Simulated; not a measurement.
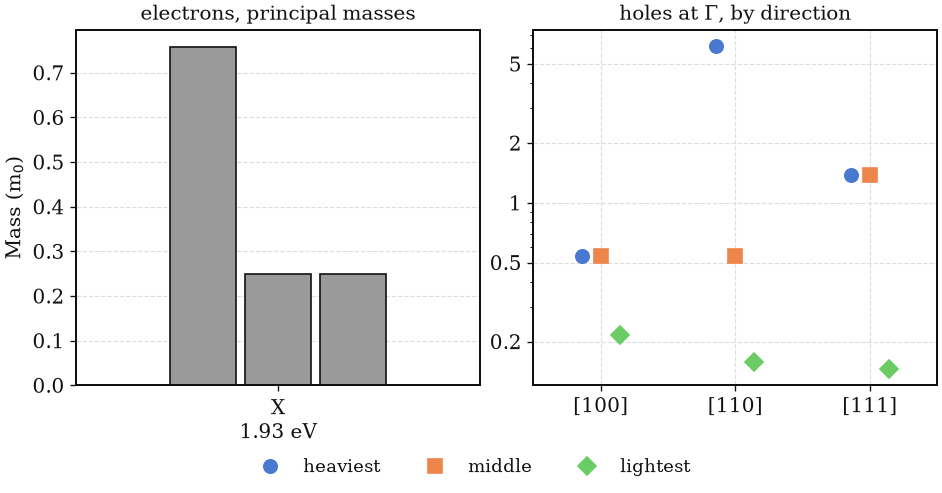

Effective masses at the band extrema of zincblende AlP, space group F-43m, 2 atoms in the primitive cell, in a cell relaxed beforehand (cubic a = 5.478 Å), in units of the free-electron mass, from finite differences of the levels. Left, the three principal masses of each conduction valley, with its energy above the valence top; right, the masses of the bands that meet at the valence top.

Method: r2SCAN, built-in PAW set, no spin polarisation, no spin-orbit coupling, 8×8×8 k mesh, 500 eV cutoff, fixed occupations.

What are the masses of the lowest valley?

It lies at X, 1.93 eV above the valence top, with one mass of 0.758 and two of 0.248. Its 3 equivalent valleys give a density-of-states mass N^(2/3) (m1 m2 m3)^(1/3) = 0.75, and averaged over them a conductivity mass 3/(1/m1 + 1/m2 + 1/m3) = 0.32.

How do the hole masses depend on direction?

Along [100] 0.542, 0.542 and 0.216; along [110] 6.17, 0.542 and 0.158; along [111] 1.38, 1.38 and 0.145.

The PAW data sets were made with another functional. LDA, GGA and most meta-GGA functionals understate gaps. Without spin-orbit coupling the bands that meet at the top aren't the heavy and light holes of experiment. An understated gap makes light masses too light.

A run of the calculation behind this (2 atoms in its input) took 2.2 s of wall time on one thread of Intel Xeon 6975P-C (Granite Rapids), with a peak memory of 0.4 GiB. The command was `dft run input.yaml --threads 1 --pin off --max-ram 3072MiB --backend cpu --events-out ev --progress --plain --runs-dir out`. The host was shared, and the program was a development build.
